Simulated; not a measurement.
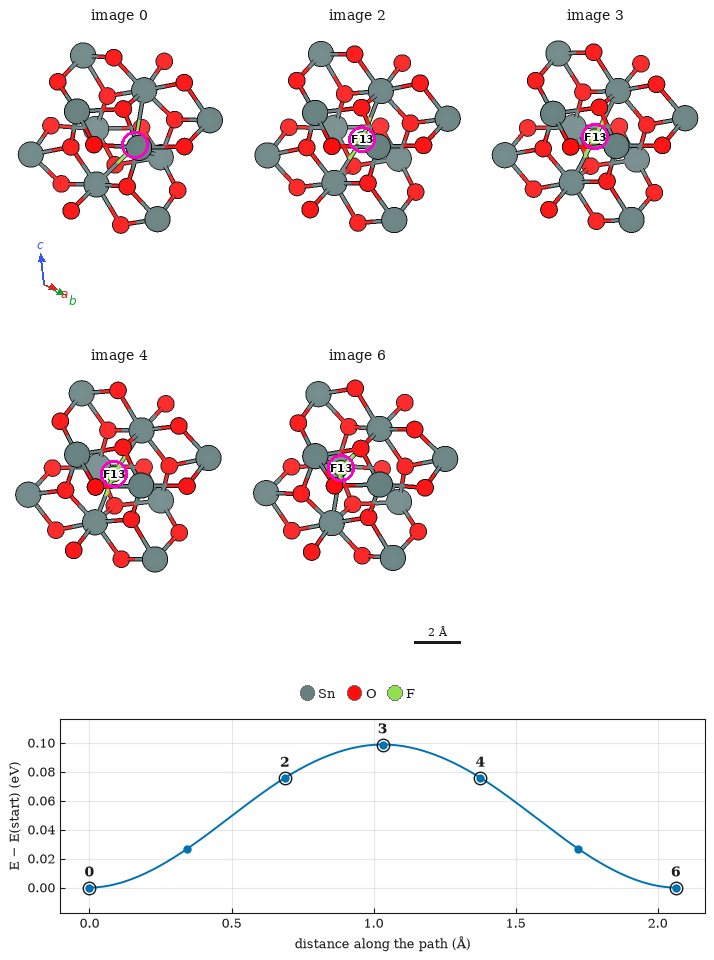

A search for the minimum-energy path of a defect cell of composition Sn4O8F (cell charge −1) (13 atoms in the cell) by the nudged elastic band. Images are numbered from 0 (start) to 6 (end). The picture is a ball-and-stick view of the atoms within 4.4 Å of the middle of the path, seen from a free direction. The moving atom is ringed, with any periodic copies. Bonds to atoms that aren't drawn are left out.

The calculation used an electronic-structure code, DFT PBE, scalar-relativistic, plane waves, PAW.

Input
```yaml
crystal:
  lattice:
    - [-4.8265176449, 0.0, 3.2381666583]
    - [4.8265176449, 0.0, 3.2381666583]
    - [0.0, 4.828367602, -3.2381666583]
  atoms:
    - { symbol: Sn, position: [0.2515779029, 0.7503862718, 0.5185448237] }
    - { symbol: Sn, position: [0.7181784492, 0.2469108343, 0.4814236242] }
    - { symbol: Sn, position: [-0.0002964431, 0.0320037823, 0.0153377013] }
    - { symbol: Sn, position: [0.5032061445, 0.4983595309, -0.0144631471] }
    - { symbol: O, position: [-0.065721473, 0.3281321722, 0.2630117506] }
    - { symbol: O, position: [0.4928642195, 0.7961411987, 0.3135201095] }
    - { symbol: O, position: [0.9538304455, 0.7812498033, 0.2107704566] }
    - { symbol: O, position: [0.42172478, 0.1982780066, 0.1199046644] }
    - { symbol: O, position: [0.5647683139, 0.814377569, 0.8788394939] }
    - { symbol: O, position: [0.0568753817, 0.2572287094, 0.789623282] }
    - { symbol: O, position: [0.9687295966, 0.6930347896, 0.6864798905] }
    - { symbol: O, position: [0.5503344117, 0.1852902473, 0.7360122683] }
    - { symbol: F, position: [0.367122358, 0.3813340352, 0.4984195353] }
total_charge: -1
basis:
  ecutwfc: 420
  xc_grid: 2
kpoints:
  mp_grid: { grid: [3, 3, 3], shift: [0.0, 0.0, 0.0] }
hamiltonian:
  xc: pbe
scf:
  occupations: { method: gaussian, width: 0.02 }
output:
  forces: true
neb:
  images: 5
  f_tol: 0.05
  max_iterations: 70
  order_check: false
  final_atoms:
    - { symbol: Sn, position: [0.2484220971, 0.7496137282, 0.4814551763] }
    - { symbol: Sn, position: [0.7818215508, 0.2530891657, 0.5185763758] }
    - { symbol: Sn, position: [-0.0032061445, 0.0016404691, 0.0144631471] }
    - { symbol: Sn, position: [0.5002964431, 0.4679962177, -0.0153377013] }
    - { symbol: O, position: [-0.0503344117, 0.3147097527, 0.2639877317] }
    - { symbol: O, position: [0.5312704034, 0.8069652104, 0.3135201095] }
    - { symbol: O, position: [0.9352316861, 0.685622431, 0.1211605061] }
    - { symbol: O, position: [0.4431246183, 0.2427712906, 0.210376718] }
    - { symbol: O, position: [0.5461695545, 0.7187501967, 0.7892295434] }
    - { symbol: O, position: [0.07827522, 0.3017219934, 0.8800953356] }
    - { symbol: O, position: [1.0071357805, 0.7038588013, 0.6864798905] }
    - { symbol: O, position: [0.565721473, 0.1718678278, 0.7369882494] }
    - { symbol: F, position: [0.132877642, 0.1186659648, 0.5015804647] }
```

Run as
```bash
dft run input.yaml --threads 4 --pin off --max-ram 10240MiB --backend cpu --events-out ev --progress --plain --runs-dir out
```

> Describe the mechanism and the energy profile.

The F atom travels furthest, 1.63 Å from end to end, along [−1 −1 0], on a straight line. At the highest image its nearest neighbour (O) is 2.26 Å away, against 2.30 Å at the start, and the surrounding atoms stand up to 0.12 Å off the mean of their end positions. The two ends have the same energy, and the highest point, image 3, lies 0.099 eV above the start. The band is converged.

Limits of the set-up: the periodic images lie only 5.8 Å apart, so the values are limited by the cell's size; the cell is charged, on a uniform background, and energies carry no finite-size correction.

The run took 3.1 min on 4 threads of Arm Neoverse V1, on a shared host, peak memory 1.1 GiB.
